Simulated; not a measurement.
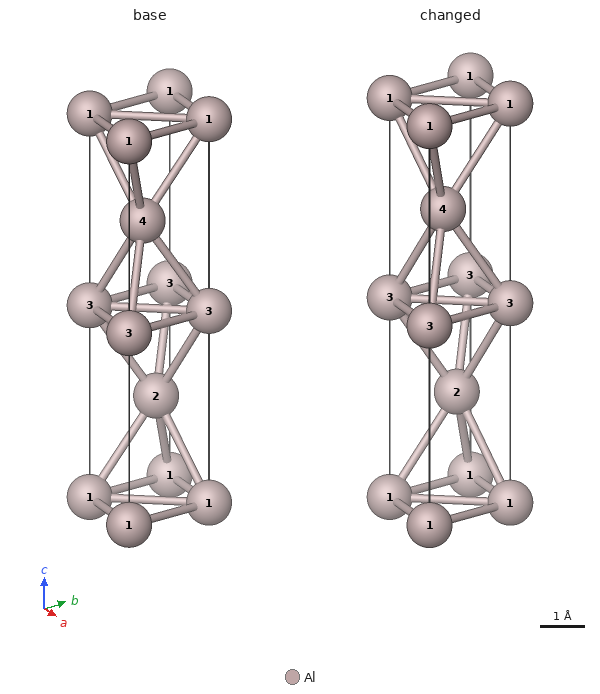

Left: a symmetric starting cell of Al. Right: the same structure after one change, at the same scale. The picture is a ball-and-stick view of the cell of the calculation, seen slightly off an axis.

Level of theory: DFT PBE, scalar-relativistic, plane waves, PAW. Set-up: plane-wave cutoff 420 eV; k-point mesh 18 × 18 × 6; occupations gaussian; smearing width 0.1 eV; no spin polarisation.

> Which change leads from the left to the right?

The cell is strained by +4.1 % along c and +1.1 % across it (volume +6.3 %), the atoms keeping their fractional coordinates. No relaxation follows. The starting cell wasn't computed here and needn't be at equilibrium, so the pressure needn't be due to the change alone.

> And its effect?

The pressure is −1.5 GPa (not all of it need come from the change, since the unchanged cell can be under pressure at this level too). The principal stresses (compression positive) are −2.7 GPa along c and −0.8 GPa across it. All forces vanish by symmetry. Near-neighbour distances before and after: Al–Al 2.822 → 2.857 to 2.904 Å. The space group stays P6_3/mmc (No. 194).

The PBE single point behind this (4 atoms in its input) needed 4.3 s on one thread (processor not recorded). The program was a development build.
